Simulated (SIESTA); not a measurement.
## Energy of AlNi along an even scaling of the cell

System: AlNi (Pm-3m, 2 atoms in the cell).
Method: Kohn-Sham DFT of a periodic cell, LDA, PseudoDojo 0.4 standard, converted to PSML, spin-polarised (SIESTA 5.4.2).

The 7 runs differ only in the geometry, by an even scaling of the cell at fixed fractional positions. The structure derives from an entry of the Crystallography Open Database.

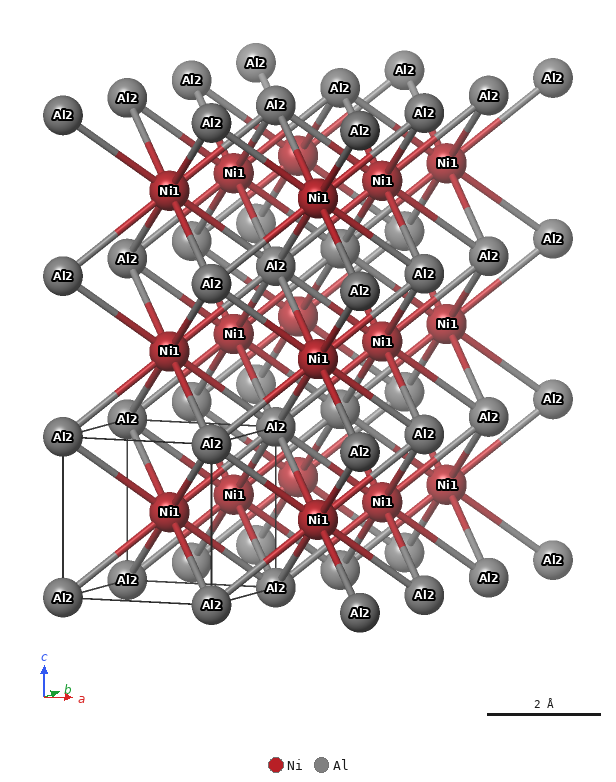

Figure 1. The structure of run 4 (ball-and-stick view of the cell of the calculation, repeated 2 × 3 × 3, seen slightly off an axis; atoms are numbered from 1 in the order of the input). An atom can appear more than once, as a periodic image.

**Input of run 4**
```
SystemName                      AlNi
SystemLabel                     AlNi
NumberOfSpecies                 2
NumberOfAtoms                   2
%block ChemicalSpeciesLabel
  1  28 Ni
  2  13 Al
%endblock ChemicalSpeciesLabel

LatticeConstant                 1.0 Ang
%block LatticeVectors
     2.8810000000     0.0000000000     0.0000000000
     0.0000000000     2.8810000000     0.0000000000
     0.0000000000     0.0000000000     2.8810000000
%endblock LatticeVectors
AtomicCoordinatesFormat         Fractional
%block AtomicCoordinatesAndAtomicSpecies
     0.5000000000     0.5000000000     0.5000000000  1  Ni
     0.0000000000     0.0000000000     0.0000000000  2  Al
%endblock AtomicCoordinatesAndAtomicSpecies

%block kgrid.MonkhorstPack
    7   0   0  0.0
    0   7   0  0.0
    0   0   7  0.0
%endblock kgrid.MonkhorstPack
XC.Functional                   LDA
XC.Authors                      PW92
PAO.BasisSize                   DZP
PAO.EnergyShift                 0.003 Ry
Mesh.Cutoff                     800 Ry
Spin                            polarized
%block DM.InitSpin
    1   1.000
    2   0.000
%endblock DM.InitSpin
OccupationFunction              FD
ElectronicTemperature           0.05 eV
MaxSCFIterations                200
SCF.MustConverge                false
SCF.Mixer.Method                Pulay
SCF.Mixer.Weight                0.1
SCF.Mixer.History               10
SCF.DM.Tolerance                5.0e-05
SCF.H.Tolerance                 1.0e-03 eV
WriteForces                     true
Charge.Mulliken                 end
%block PAO.Basis
  Ni 5
  n=3 0 2
    2.442 0.000
  n=4 0 2
    7.025 0.000
  n=3 1 2
    2.721 0.000
  n=4 1 1
    7.025
  n=3 2 2
    4.458 0.000
%endblock PAO.Basis
```

Command:
```bash
siesta < AlNi.fdf > AlNi.out 2>&1
```

Run 5 differs from it as follows:
```diff
-     2.8810000000     0.0000000000     0.0000000000
-     0.0000000000     2.8810000000     0.0000000000
-     0.0000000000     0.0000000000     2.8810000000
+     2.9000800262     0.0000000000     0.0000000000
+     0.0000000000     2.9000800262     0.0000000000
+     0.0000000000     0.0000000000     2.9000800262
```

**Results, with one run withheld**

```csv
run,volume per atom (Å³),"free energy per atom, from the lowest run given (meV)",pressure (GPa)
1,11.239,0.00,0.38
2,11.478,2.47,−3.51
3,11.717,10.42,−7.05
4,11.956,23.27,−10.11
5,12.196,?,?
6,12.435,61.62,−15.33
7,12.674,86.19,−17.48
```

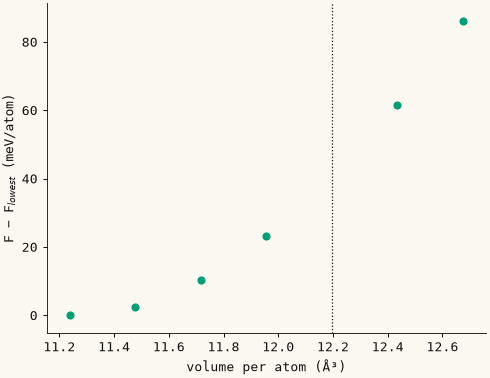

Figure 2. Free energy per atom of the runs given; the dotted line marks run 5.

Estimate the energy of run 5 from the others.

A cubic polynomial in V^(−2/3) (the Birch–Murnaghan form), fitted to the 6 runs given, misses them by at most 0.01 meV per atom. With x = V^(−2/3) − 0.19187 Å⁻², it reads F = 19.75 − 5462.1 x + 3.7443e+05 x² + 3.8991e+05 x³ (meV per atom). At run 5 it gives 40.53 meV per atom, and the run itself gives 40.55. The slope of the fit gives a pressure −dF/dV of −12.89 GPa there, and the run prints −12.87 GPa. The fit has its minimum at 11.258 Å³ per atom, where V d²F/dV² gives 192 GPa: the bulk modulus at this level, since symmetry fixes the shape and the positions.

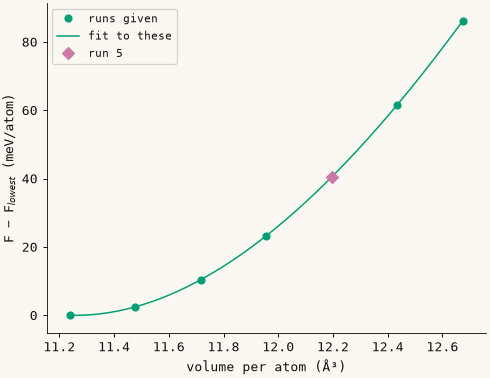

Figure 3. The fit and the withheld run.

**Some lines of the output (run 5)**
```
[...]
outcell: Cell volume (Ang**3)        :     24.3910
stepf: Fermi-Dirac step function
siesta: Etot    =     -4623.687860
siesta: FreeEng =     -4623.702560
        iscf     Eharris(eV)        E_KS(eV)     FreeEng(eV)     dDmax    Ef(eV) dHmax(eV)
siesta: E_KS(eV) =            -4627.6547
siesta: E_KS - E_eggbox =     -4627.6547
siesta: Etot    =     -4627.654730
siesta: FreeEng =     -4627.660747
siesta:         Fermi =      -6.129827
siesta: Cell volume =         24.391019 Ang**3
    Orbital volume contribution        =           2.562148 eV
```

Notes: Points of doubt noted for this run: mulliken charges of long orbitals. With a small basis of atomic orbitals these values can differ much from converged plane-wave results.

Time and hardware: 7 timed runs behind this (LDA single point; inputs of 2 atoms) took 1.7 to 2 min of wall time each (median 1.9 min), on one thread of AMD EPYC 9R45 (Zen 5). Launch command of the longest: `siesta AlNi.fdf > AlNi.out 2>&1`. The hosts were shared with other jobs.
